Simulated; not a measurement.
Read the following structure.

```
CELL_PARAMETERS angstrom
6.25191 0.00000 0.00000
0.00000 3.81229 0.00000
-1.93015 0.00000 3.28756
ATOMIC_POSITIONS crystal
Si 0.24998 0.50000 0.27236
Si 0.75002 0.50000 0.72764
Ni 0.00000 0.00000 0.00000
Si 0.74998 0.00000 0.27236
Si 0.25002 0.00000 0.72764
Ni 0.50000 0.50000 0.00000
```

Q: What crystal do these data define?

A: The material is Si$_{2}$Ni. The lattice is base-centred monoclinic and the space group C2/m (No. 12). Atoms per cell: 6 (4 Si, 2 Ni). The neighbours of Si are four Ni in a tetrahedral arrangement at 2.27 to 2.40 Å. Ni is linked to eight Si in a cubic arrangement at 2.27 to 2.40 Å. The bonds build a three-dimensional framework.

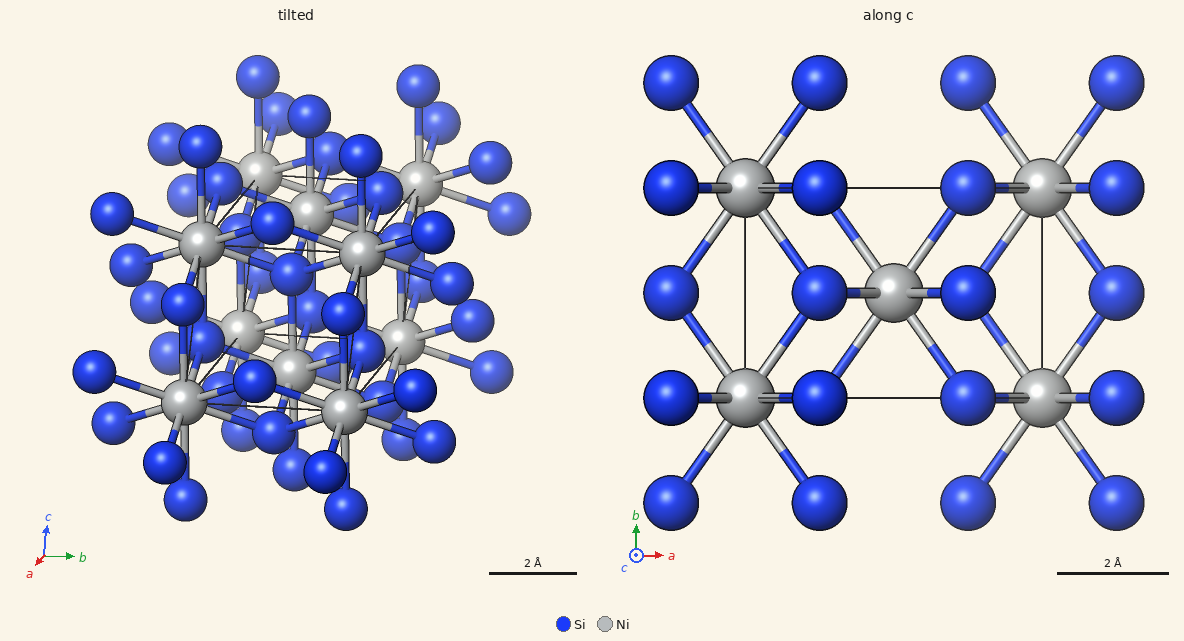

Structure drawing (ball-and-stick), viewed slightly off an axis and along the c axis. One conventional unit cell is outlined, and atoms on its boundary appear in each equivalent place. A few atoms beyond the faces are included.

The cell started as a structure listed in the Materials Project. Later steps of the study changed the cell or its atoms. The atoms were relaxed in a fixed cell with the program, DFT PBEsol, scalar-relativistic, plane waves, PAW.

The PBEsol relaxation behind this (6 atoms in its input) took 2.4 min of wall time on one thread of Arm Neoverse V2, with a peak memory of 0.69 GiB. The command was `dft run input.yaml --threads 1 --pin off --max-ram 2560MiB --backend cpu --events-out ev --progress --plain --runs-dir out`. The host was shared, so the time is rough. The program was a development build.
